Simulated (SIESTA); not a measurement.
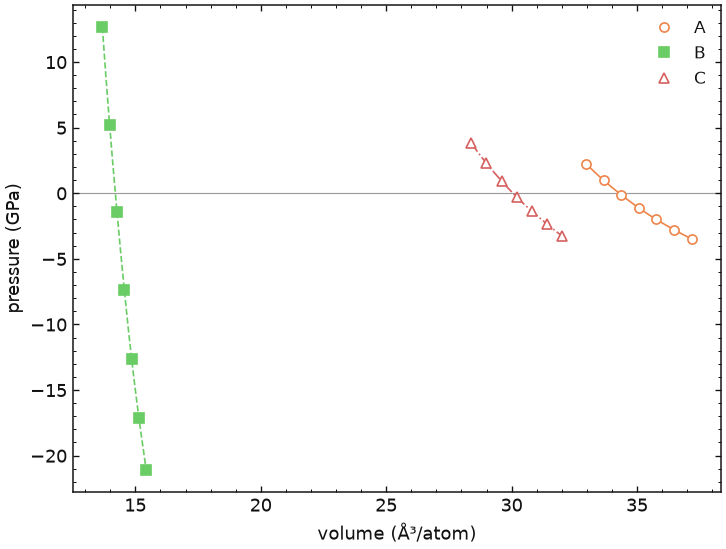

The figure shows the pressure against volume, with one curve for each compound, for Bi, PtRh and Sb (all in space group R-3m (No. 166)). The labels are replaced by letters.

How it was computed, with SIESTA 5.4.2: DFT in numerical atomic orbitals with pseudopotentials, no spin polarisation; energies at scaled volumes of the given cell, shape and fractions fixed, counted from the fit's minimum, third-order Birch-Murnaghan fit. Level: LDA.

occupations Fermi–Dirac; smearing width 0.05 eV; potentials PseudoDojo 0.4 standard, converted to PSML, two zetas on semicore shells.

Which letter stands for which compound?

Answer. A: Bi; B: PtRh; C: Sb.

Note: mulliken charges of long orbitals; short basis over semicore shells (PtRh); spin-orbit coupling left out, heavy elements (Bi, PtRh); the atomic fractions, and in a volume scan the shape, are frozen while scaling, which makes layered, chain and framework solids too stiff.

Cost: 3 timed runs behind this (LDA equation of state; inputs of 2 atoms) took 2.1 to 19 min of wall time each, on one thread of AMD EPYC 7R43 (Zen 3) or Intel Xeon 6975P-C (Granite Rapids). The hosts were shared with other jobs.
